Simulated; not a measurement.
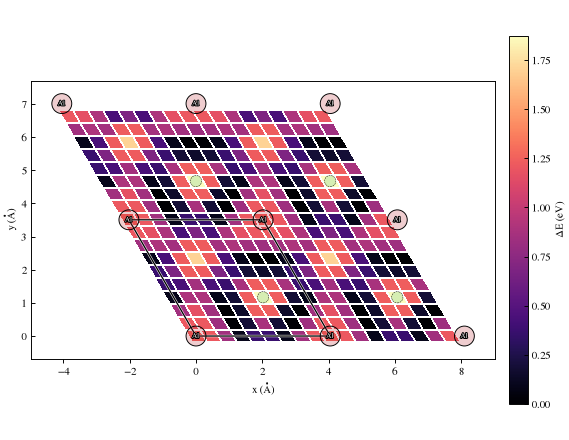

Energy landscape of O on an AlAs(111) slab cut from the F-43m phase, its upper half relaxed before the scan (4 atoms of substrate and one adsorbate in a 1 × 1 cell). O is moved over the surface cell; relaxed at each place: the height of the adsorbate's atoms; substrate rigid; the origin of the map has the adsorbate above Al4. Places are given modulo a cell vector. The map is drawn in real space over the plane of the surface. The scan uses a 9 × 9 grid; 19 points were computed and 62 follow by symmetry. Energies: eV, counted from the lowest grid point. Energies and slopes of some neighbouring points disagree (a jump in structure or state, or too coarse a mesh). The magnetic moment jumps between some neighbouring points. With one adsorbate in each 1 × 1 cell, its nearest image is 4.0 Å away, so neighbouring adsorbates interact. Theory: DFT PBE, scalar-relativistic, plane waves, PAW. Settings: cutoff 420 eV, k-mesh 9×9×1, gaussian smearing 0.05 eV, spin-polarised.

In the figure: one coloured cell a grid point, labelled circles for the atoms of the top layer and small ones for the second layer, the outline of one cell of the 2 × 2 shown. 

Question: Describe this landscape.

Answer: The lowest grid point is at (3/9, 1/9) of the cell vectors [nearest 1 Al at 1.67 Å]. The same energy is found at (7/9, 1/9) of the cell vectors [nearest 1 Al at 1.67 Å]; (7/9, 6/9) of the cell vectors [nearest 1 Al at 1.67 Å]. The highest grid point, a threefold hollow over a second-layer As atom, (6/9, 3/9) of the cell vectors, lies 1.87 eV above the lowest. At the lowest point the adsorbate has 1 Al at 1.67 Å as nearest neighbours, at the highest 1 As at 1.87 Å. Its relaxed height above the top atom is 1.17 Å at the lowest and 1.31 Å at the highest point.

The values on the grid:

| second ↓, first → | 0/9 | 1/9 | 2/9 | 3/9 | 4/9 | 5/9 | 6/9 | 7/9 | 8/9 |
| --- | --- | --- | --- | --- | --- | --- | --- | --- | --- |
| 8/9 | 1.22 | 1.17 | 0.90 | 0.43 | 0.69 | 0.43 | 0.90 | 1.17 | 1.22 |
| 7/9 | 0.84 | 0.90 | 0.85 | 1.22 | 1.22 | 0.85 | 0.90 | 0.84 | 0.83 |
| 6/9 | 0.10 | 0.43 | 1.22 | 1.70 | 1.22 | 0.43 | 0.10 | 0.00 | 0.00 |
| 5/9 | 0.37 | 0.69 | 1.22 | 1.22 | 0.69 | 0.37 | 0.19 | 0.15 | 0.19 |
| 4/9 | 0.37 | 0.43 | 0.85 | 0.43 | 0.37 | 0.87 | 1.23 | 1.23 | 0.87 |
| 3/9 | 0.10 | 0.90 | 0.90 | 0.10 | 0.19 | 1.23 | 1.87 | 1.23 | 0.19 |
| 2/9 | 0.84 | 1.17 | 0.84 | 0.00 | 0.15 | 1.23 | 1.23 | 0.15 | 0.00 |
| 1/9 | 1.22 | 1.22 | 0.83 | 0.00 | 0.19 | 0.87 | 0.19 | 0.00 | 0.83 |
| 0/9 | 1.25 | 1.22 | 0.84 | 0.10 | 0.37 | 0.37 | 0.10 | 0.84 | 1.22 |

The input of one point:

```yaml
crystal:
  lattice:
    - [4.0498608252, 0.0, 0.0]
    - [-2.0249304126, 3.5072823564, 0.0]
    - [0.0, 0.0, 19.5833431888]
  atoms:
    - { symbol: As, position: [0.0, 0.0, 0.2042552164] }
    - { symbol: Al, position: [0.3333333333, 0.6666666667, 0.2464683549] }
    - { symbol: As, position: [0.3333333333, 0.6666666667, 0.3841117639] }
    - { symbol: Al, position: [0.6666666667, 0.3333333333, 0.412766253] }
    - { symbol: O, position: [1.5555555556, 0.5555555556, 0.4752576443], spin: 2.0 }
basis:
  ecutwfc: 420
kpoints:
  mp_grid: { grid: [9, 9, 1] }
hamiltonian:
  xc: pbe
  pseudopotentials: { kind: paw, paw: { folder: soft_1 } }
scf:
  occupations: { method: gaussian, width: 0.05 }
output:
  forces: true
  eigenvalues: true
  populations: true
  write_density: true
  write_potential: true
  elf: true
  volumetric_format: npy
magnetization:
  spin_polarized: true
relax:
  adjacent_minimum: "off"
  f_tol: 0.025
  max_steps: 16
  constraints: [{ sites: [0, 1, 2, 3] }, { sites: [4], fix: xy }]
efield:
  axis: 3
  dipole_correction: true
  ramp_width: 0.04
```

The whole map (19 points run) took 51 min on 1 thread of Intel(R) Xeon(R) 6975P-C (Granite Rapids) (shared host).
